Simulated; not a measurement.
Start from this file.

```
CELL_PARAMETERS angstrom
3.87452 0.00000 0.00000
0.00000 3.87452 0.00000
0.00000 0.00000 3.87452
ATOMIC_POSITIONS crystal
Si 0.00000 0.00000 0.00000
Si 0.00000 0.50000 0.50000
Si 0.50000 0.00000 0.50000
Si 0.50000 0.50000 0.00000
```

Q: Say what kind of structure these coordinates give.

A: The element is silicon. The structure has Fm-3m (No. 225) symmetry and a face-centred cubic lattice. Among the common structure types it is face-centred cubic (Cu type). The cell holds four atoms. About every Si there are twelve Si in a cuboctahedral arrangement at 2.74 Å. The bonds build a three-dimensional framework.

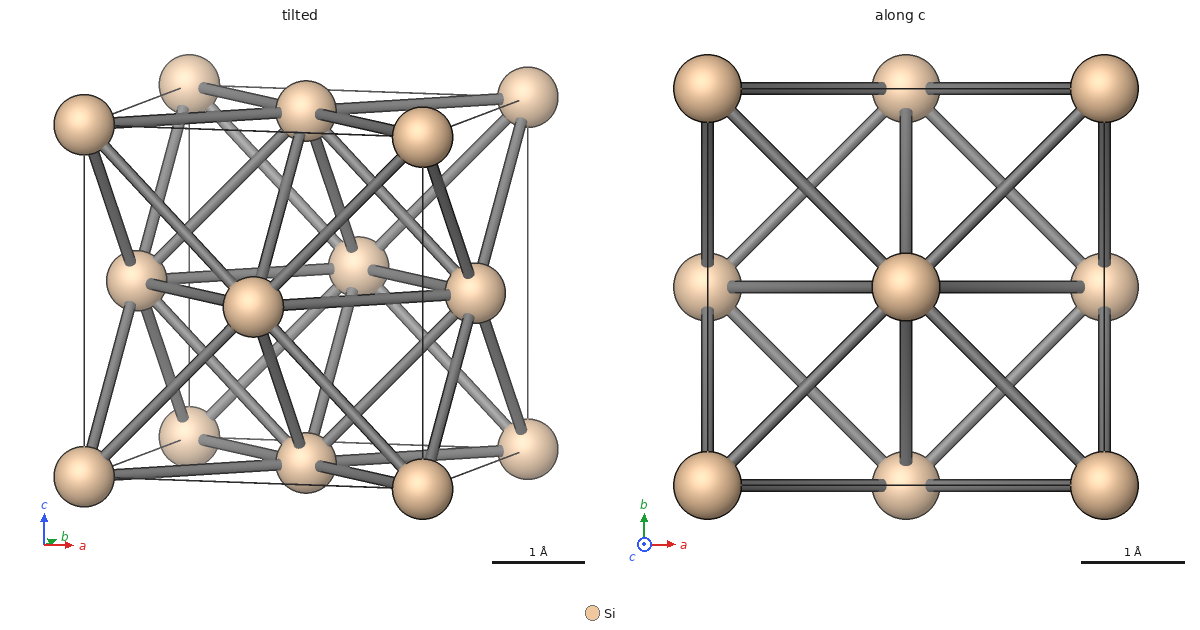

The crystal in a ball-and-stick representation, seen slightly off an axis and along the c axis. The outline marks the conventional unit cell.

Its origin is a structure listed in the Materials Project, with elements exchanged, so it need not be a known form of the compound. Relaxation method: unnamed code, DFT PBE, scalar-relativistic, plane waves, PAW.

The PBE cell relaxation behind this needed 10 s of wall time on one thread of Arm Neoverse N1. The command was `dft run input.yaml --threads 1 --pin off --max-ram 1331MiB --backend cpu --events-out ev --progress --plain --runs-dir out`. The host was shared, so the time is rough. The program was a development build.
